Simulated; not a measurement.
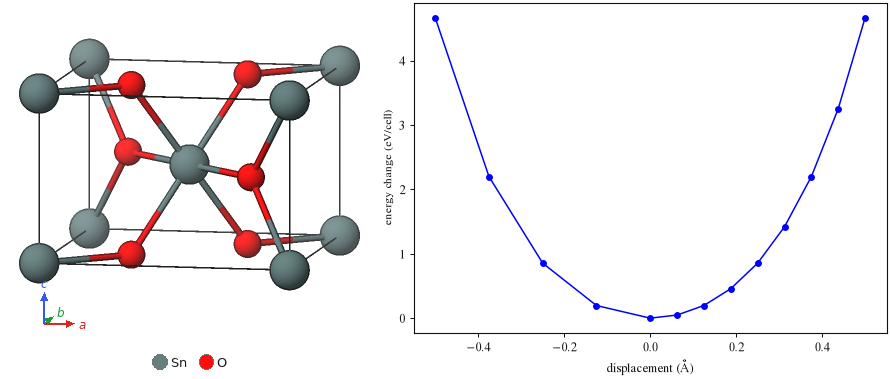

The figure shows the energy change against displacement for SnO₂, space group P4_2/mnm (No. 136). The cell is drawn beside the plot.

Structure:
```
CELL_PARAMETERS angstrom
4.82770 0.00000 0.00000
0.00000 4.82770 0.00000
0.00000 0.00000 3.23799
ATOMIC_POSITIONS crystal
Sn 0.00000 0.00000 0.00000
Sn 0.50000 0.50000 0.50000
O 0.30661 0.30661 0.00000
O 0.19339 0.80661 0.50000
O 0.69339 0.69339 0.00000
O 0.80661 0.19339 0.50000
```

Computed with an electronic-structure code: all atoms of one element of a crystal moved along a line, all else fixed, by plane-wave density functional theory with PAW datasets, free energies less that of the undisturbed cell; scalar-relativistic. Level: PBE, no spin polarisation.

wave cutoff 420 eV; k mesh 6×6×8; occupations Gaussian; smearing width 0.05 eV; k shift (0, 0, 0) (mesh steps); start relaxed; moved element O; direction (0.7071, 0.7071, 0) (Cartesian unit vector).

The points at displacement −0.375, −0.125, 0.25 and 0.5 follow from computed ones by symmetry.

Q: Is the given structure stable along this path?

A: Yes: the energy rises on both sides of the starting structure, which is therefore a minimum along this path.

Q: What does the calculation give for the harmonic force constant k (E = k x²/2 near the start)?

A: 24.4 eV/Å².

Run times: 9 of the runs behind this (PBE single point; inputs of 6 atoms) needed 9.7 to 29 s of wall time each (median 17 s), on one thread of Arm Neoverse V1. Launch command: `dft run input.yaml --threads 1 --pin off --max-ram 2560MiB --backend cpu --events-out ev --progress --plain --runs-dir out`. The hosts were shared, so the times are rough. The program was a development build.
